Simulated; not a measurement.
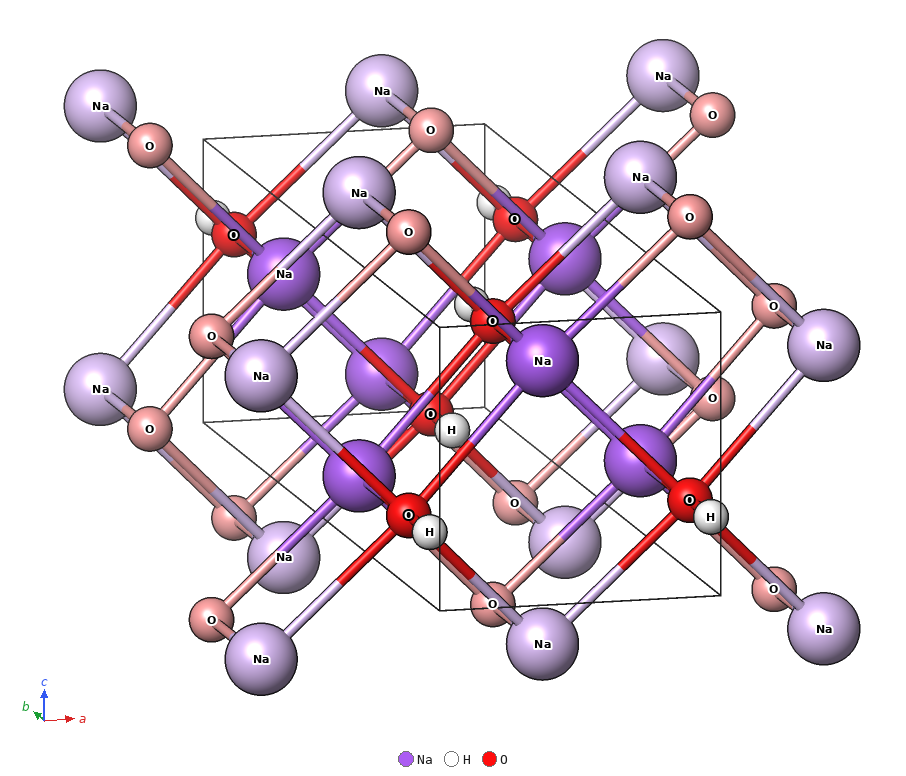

This ball-and-stick model is shown slightly off an axis. The lines enclose the conventional unit cell; boundary atoms appear with their images. Atoms of adjacent cells appear where they bond to atoms in the box, in fainter colours.

NaHO, space group Cmcm (No. 63), a = 3.367 Å, b = 10.852 Å, c = 3.356 Å, α = 90.00°, β = 90.00°, γ = 90.00°. The structure was taken from a structure listed in the Materials Project. Earlier steps of the study, as a rule a relaxation of our own, may have changed the cell and positions, so they can lie some per cent off the listed ones. It was run through an electronic-structure code as a DFT input.

This one geometry was computed with an electronic-structure code (DFT, plane waves, PAW) at three levels of theory: r2SCAN, PBE and HSE06.

Q: Which level gives the highest pressure at this volume, and what does that say about its equilibrium volume?

A: Highest: PBE (3.6 GPa), which points to the largest equilibrium volume. Lowest, with the smallest volume: r2SCAN (0.6 GPa). Levels within 0.5 GPa of each other can't be told apart.

Q: How does the band gap change with the level of theory?

A: PBE: a gap of 3.19 eV, direct; r2SCAN: a gap of 3.79 eV, direct; HSE06: a gap of 4.91 eV, direct.

Q: Collect the results in a table.

A:
| level | cutoff (eV) | k-mesh of the run's cell | gap (eV) | pressure (GPa) |
| --- | --- | --- | --- | --- |
| r2SCAN | 500 | 8×8×8 | 3.79 | 0.6 |
| PBE | 420 | 8×8×8 | 3.19 | 3.6 |
| HSE06 | 420 | 4×4×4 | 4.91 | 1.2 |

Gaps are taken on the k-mesh, the band path or extra points of each run.

Wall-clock times with 6 atoms in the input: PBE single point, 1.4 s; r2SCAN single point, 3.3 s; HSE06 single point, 19 s. They ran on 4 threads of Intel Xeon 6975P-C (Granite Rapids). Launch command: `dft run input.yaml --threads 4 --pin off --max-ram 4608MiB --backend cpu --events-out ev --progress --plain --runs-dir out`. This isn't a like-for-like benchmark. The hosts were shared, so the times are rough. The program was a development build.
